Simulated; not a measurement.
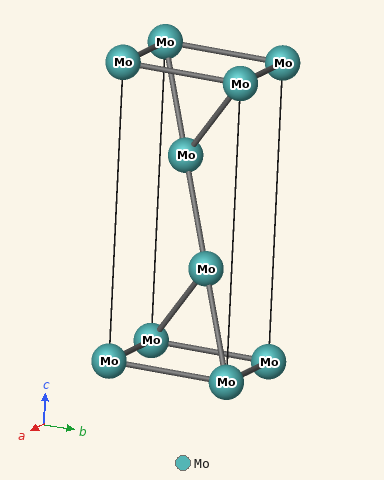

An orthographic ball-and-stick view of the structure, slightly off an axis. The wireframe shows the unit cell.

Cell constants: a = 2.736 Å, b = 2.738 Å, c = 6.883 Å, α = 97.62°, β = 97.60°, γ = 109.51°.

Sticks join Mo–Mo up to 3.06 Å (cut-off distances).

Q: How many atoms does the box hold, once sharing is allowed for?

A: 3 (molybdenum), counting shared atoms by their share.

Q: How do the bonded atoms link up through the crystal?

A: The bonds build a three-dimensional framework.

The model was built from a structure based on an entry of the Crystallography Open Database. The cell was then strained or its atoms displaced on purpose. It went into a calculation with the program.

A run of the PBE single point behind this (3 atoms in its input) took 6.7 s of wall time on 4 threads of Arm Neoverse V1, with a peak memory of 0.61 GiB. The host was shared, and the program was a development build.
